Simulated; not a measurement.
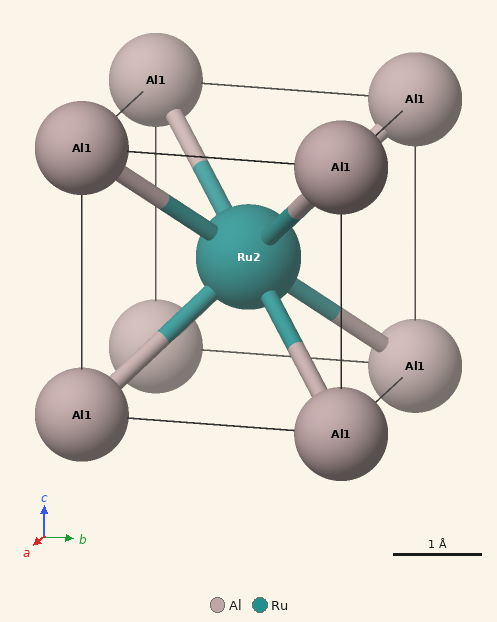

**Figure 1.** The structure as given in the input (ball-and-stick view of the cell of the calculation, seen slightly off an axis; atoms are numbered from 1 in the order of the input). Near neighbours in the crystal (not all of them lie inside the picture): Al has 8 Ru at 2.68 Å; Ru has 8 Al at 2.68 Å.

## AlRu: a failed or faulty run and its cure

System: AlRu (P4/mmm, 2 atoms in the cell, total charge −6).
Method of the first run: DFT, PBE, plane waves, PAW, no spin polarisation.

The structure derives from an entry of the Crystallography Open Database. Some settings of this run were made unusual or wrong on purpose. Text and figures count atoms from 1; the logs count them from 0 in places.

## Input file, the first run
```yaml
crystal:
  lattice:
    - [3.06639, 0.0, 0.0]
    - [0.0, 3.06639, 0.0]
    - [0.0, 0.0, 3.14118]
  atoms:
    - { symbol: Al, position: [0.0, 0.0, 0.0] }
    - { symbol: Ru, position: [0.5, 0.5, 0.5] }
basis:
  ecutwfc: 420
kpoints:
  mp_grid: { grid: [16, 16, 16] }
hamiltonian:
  xc: pbe
scf:
  occupations: { method: gaussian, width: 0.15 }
  max_iter: 100
output:
  forces: true
  eigenvalues: true
  stress: true
total_charge: -6
```

Command:
```bash
dft run input.yaml --threads 1 --pin off --max-ram 2560MiB --backend cpu --events-out ev --progress --plain --runs-dir out
```

Hardware: 1 thread of Intel Xeon @ 2.70GHz, 189 GiB of memory available, shared host.

## Output, shortened to warnings, some set-up lines, iterations and results (the first run)
```
Basis set: ecut = 420 eV, 595 PW (Γ), exchange–correlation on 48×48×48 points (8 copies of the dense FFT grid, shifted against one another)
Symmetry: 16 space group operations
k-points: 405 of 4096
Initial density: superposition of atomic densities (neutral atoms scaled as one to the charged cell's electrons: chi_scale 0, normalization atom), corrected by the library's trained network
[...]
SCF iter   1: F=—  HF=-6510.007545 eV  |F-HF|=—  |Δ(HF+E_count)|=         —  Δρ=1.17e0  dr2=6.27e2  ethr=1.77e-3  ⟨swp⟩=6.7  Hψ=46469  notcnv=0
SCF iter   2: F=—  HF=-6325.953274 eV  |F-HF|=—  |Δ(HF+E_count)|=    1.84e2  Δρ=4.84e-1  dr2=1.09e2  ethr=1.77e-3  ⟨swp⟩=7.1  Hψ=34014  notcnv=0  defer=184
SCF iter   3: F=—  HF=-6315.229929 eV  |F-HF|=—  |Δ(HF+E_count)|=    1.07e1  Δρ=2.96e-1  dr2=2.83e1  ethr=1.77e-3  ⟨swp⟩=7.0  Hψ=31301  notcnv=0  defer=110
SCF iter   4: F=—  HF=-6310.002604 eV  |F-HF|=—  |Δ(HF+E_count)|=    5.23e0  Δρ=7.44e-2  dr2=2.74e0  ethr=1.77e-3  ⟨swp⟩=4.7  Hψ=23112  notcnv=0  defer=99
SCF iter   5: F=—  HF=-6309.496081 eV  |F-HF|=—  |Δ(HF+E_count)|=   5.07e-1  Δρ=2.52e-2  dr2=1.34e-1  ethr=1.77e-3  ⟨swp⟩=3.9  Hψ=18510  notcnv=0  defer=86
SCF iter   6: F=—  HF=-6309.453187 eV  |F-HF|=—  |Δ(HF+E_count)|=   4.29e-2  Δρ=1.02e-2  dr2=3.32e-2  ethr=5.36e-4  ⟨swp⟩=2.9  Hψ=14851  notcnv=0  defer=63
SCF iter   7: F=—  HF=-6309.445250 eV  |F-HF|=—  |Δ(HF+E_count)|=   7.94e-3  Δρ=3.49e-3  dr2=4.37e-3  ethr=1.33e-4  ⟨swp⟩=2.5  Hψ=9890  notcnv=0  defer=63
SCF iter   8: F=—  HF=-6309.444360 eV  |F-HF|=—  |Δ(HF+E_count)|=   8.90e-4  Δρ=1.46e-3  dr2=7.31e-4  ethr=1.75e-5  ⟨swp⟩=1.5  Hψ=8134  notcnv=0  defer=63
SCF iter   9: F=—  HF=-6309.444191 eV  |F-HF|=—  |Δ(HF+E_count)|=   1.69e-4  Δρ=1.04e-4  dr2=4.56e-6  ethr=2.92e-6  ⟨swp⟩=2.2  Hψ=9742  notcnv=0  defer=63
SCF iter  10: F=—  HF=-6309.444227 eV  |F-HF|=—  |Δ(HF+E_count)|=   3.59e-5  Δρ=1.50e-5  dr2=6.98e-8  ethr=4.00e-10  ⟨swp⟩=6.9  Hψ=45841  notcnv=0
SCF iter  11: F=-6309.444227 eV  HF=-6309.444227 eV  |F-HF|=3.37e-10  |Δ(HF+E_count)|=   2.01e-8  Δρ=1.23e-6  dr2=4.59e-10  ethr=2.79e-10  ⟨swp⟩=2.2  Hψ=23136  notcnv=0
SCF 1 converged in 11 iterations: F = -6309.444227 eV  dr2 = 4.59e-10
SCF converged after 11 iterations
Free energy (F): -6309.444227 eV
Harris-Foulkes:  -6309.444227 eV  (|F-HF|=3.37e-10)
Internal energy: -6309.431732 eV  (E = F + TS)
E sigma→0 (E₀):  -6309.437979 eV
Entropy (-TS):   -0.012494 eV (-6.247 meV/atom)
Fermi energy:    20.567384 eV
--- Per-component energies (eV) ---
  E_band       = -24.116364
  E_kinetic    = 681.720530
  E_local      = -1928.774276  (includes V_loc(G=0)·N_el)
  E_nonlocal   = 403.075265
  E_hartree    = 717.680019
  E_xc         = -302.205198
  E_vxc        = -361.926563  (∫ρ·V_xc dr)
  E_paw        = -3950.555793  (= ΣΔE_a)
  E_vpaw       = -253.570234  (= ΣTr[D̂ρ^β])
  E_aug_tail   = -0.000194  (compensation charges beyond the density's cutoff)
  E_ewald      = -1930.372086
  E_smearing   = -0.012494  (= −TS)
  E_closure    = -0.000000  (closes the sum)
  E_deformation_potential = -136.007306  (in the stress; not in F)
  Σ components = -6309.444227   (vs F -6309.444227, Δ=0.00e0)
--- Forces (eV/Å), atoms counted from 1 ---
  atom   1  Al    -0.00000000     0.00000000     0.00000000
  atom   2  Ru     0.00000000     0.00000000     0.00000000
  max |Σ_I F_I| component: 4.96e-29 eV/Å
--- Stress (GPa, compression-positive) ---
      -39.205349       0.000000       0.000000
        0.000000     -39.205349       0.000000
        0.000000       0.000000     -37.607866
  P = ⅓ Tr σ = -38.6729 GPa (-386.729 kbar)
```

Diagnose this run and give a change of the input that cures it.

The input was spoiled on purpose: a charge that the system can't hold (`total_charge`). The cell cannot bind or give up so many electrons; the background charge dominates. The program still converged, but the numbers can't be taken as results for the intended system.

A run of the same system that converges differs from this input as follows (lines with − go, lines with + come):
```diff
-  max_iter: 100
-total_charge: -6
```

## Output, shortened to warnings, some set-up lines, iterations and results (the second run)
```
Basis set: ecut = 420 eV, 595 PW (Γ), exchange–correlation on 48×48×48 points (8 copies of the dense FFT grid, shifted against one another)
Symmetry: 16 space group operations
k-points: 405 of 4096
Initial density: superposition of atomic densities (neutral atoms: chi_scale 0, normalization atom), corrected by the library's trained network
[...]
SCF iter   1: F=—  HF=-6417.354267 eV  |F-HF|=—  |Δ(HF+E_count)|=         —  Δρ=3.62e-3  dr2=4.79e-3  ethr=1.77e-3  ⟨swp⟩=4.9  Hψ=28123  notcnv=0
SCF iter   2: F=—  HF=-6417.354021 eV  |F-HF|=—  |Δ(HF+E_count)|=   2.46e-4  Δρ=2.24e-3  dr2=2.06e-3  ethr=2.52e-5  ⟨swp⟩=2.0  Hψ=9440  notcnv=0
SCF iter   3: F=—  HF=-6417.353728 eV  |F-HF|=—  |Δ(HF+E_count)|=   2.93e-4  Δρ=2.86e-4  dr2=2.11e-5  ethr=1.08e-5  ⟨swp⟩=2.0  Hψ=7276  notcnv=0
SCF iter   4: F=—  HF=-6417.353694 eV  |F-HF|=—  |Δ(HF+E_count)|=   3.36e-5  Δρ=1.02e-4  dr2=9.94e-7  ethr=1.11e-7  ⟨swp⟩=2.0  Hψ=9417  notcnv=0
SCF iter   5: F=—  HF=-6417.353695 eV  |F-HF|=—  |Δ(HF+E_count)|=   1.06e-6  Δρ=3.91e-5  dr2=3.42e-7  ethr=5.23e-9  ⟨swp⟩=2.1  Hψ=8861  notcnv=0
SCF iter   6: F=-6417.353695 eV  HF=-6417.353695 eV  |F-HF|=2.82e-9  |Δ(HF+E_count)|=   9.20e-8  Δρ=5.15e-6  dr2=2.61e-9  ethr=5.26e-10  ⟨swp⟩=3.3  Hψ=22098  notcnv=0
SCF 1 converged in 6 iterations: F = -6417.353695 eV  dr2 = 2.61e-9
SCF converged after 6 iterations
Free energy (F): -6417.353695 eV
Harris-Foulkes:  -6417.353695 eV  (|F-HF|=2.82e-9)
Internal energy: -6417.332103 eV  (E = F + TS)
E sigma→0 (E₀):  -6417.342899 eV
Entropy (-TS):   -0.021593 eV (-10.796 meV/atom)
Fermi energy:    14.304329 eV
--- Per-component energies (eV) ---
  E_band       = -151.166720
  E_kinetic    = 538.401386
  E_local      = -1891.734446  (includes V_loc(G=0)·N_el)
  E_nonlocal   = 354.138112
  E_hartree    = 671.268925
  E_xc         = -230.209398
  E_vxc        = -268.043323  (∫ρ·V_xc dr)
  E_paw        = -3928.824421  (= ΣΔE_a)
  E_vpaw       = -226.468072  (= ΣTr[D̂ρ^β])
  E_aug_tail   = -0.000174  (compensation charges beyond the density's cutoff)
  E_ewald      = -1930.372086
  E_smearing   = -0.021593  (= −TS)
  E_closure    = -0.000000  (closes the sum)
  Σ components = -6417.353695   (vs F -6417.353695, Δ=0.00e0)
--- Forces (eV/Å), atoms counted from 1 ---
  atom   1  Al    -0.00000000     0.00000000     0.00000000
  atom   2  Ru     0.00000000     0.00000000     0.00000000
  max |Σ_I F_I| component: 3.01e-29 eV/Å
--- Stress (GPa, compression-positive) ---
      -13.317344       0.000000       0.000000
        0.000000     -13.317344       0.000000
        0.000000       0.000000     -16.391413
  P = ⅓ Tr σ = -14.3420 GPa (-143.420 kbar)
```

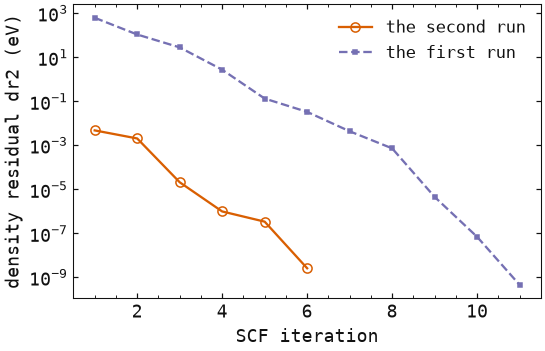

**Figure 2.** Convergence of the two runs: density residual dr2 against the SCF iteration. The second run takes 6 iterations in all, and the first run takes 11.

## The two runs side by side

| quantity | the first run | the second run |
| --- | --- | --- |
| outcome | converged | converged |
| free energy per atom (eV) | −3154.7221 | −3208.6768 |
| energy per atom, smearing taken to zero (eV) | −3154.7190 | −3208.6714 |
| gap on the mesh (eV) | 0.00 | 0.00 |
| pressure (GPa) | −38.67 | −14.34 |
| largest force (eV/Å) | 0.000 | 0.000 |
| SCF iterations | 11 | 6 |
| irreducible k-points | 405 | 405 |
| plane waves at Γ | 595 | 595 |
| wall time (shared host) | 18 s | 9.6 s |

The total energies belong to different systems, so their difference says nothing on which is more stable or more accurate. The pressure goes from −38.67 to −14.34 GPa. A charged cell is computed with a uniform neutralising background, so its energy and pressure depend on the cell and aren't those of a real crystal. The SCF takes 6 iterations against 11. On the same kind of shared host the second run took about 0.53 times as long.

Notes on the second run: The cell is under a tension of 14.3 GPa at this level, so it is not at its equilibrium volume.
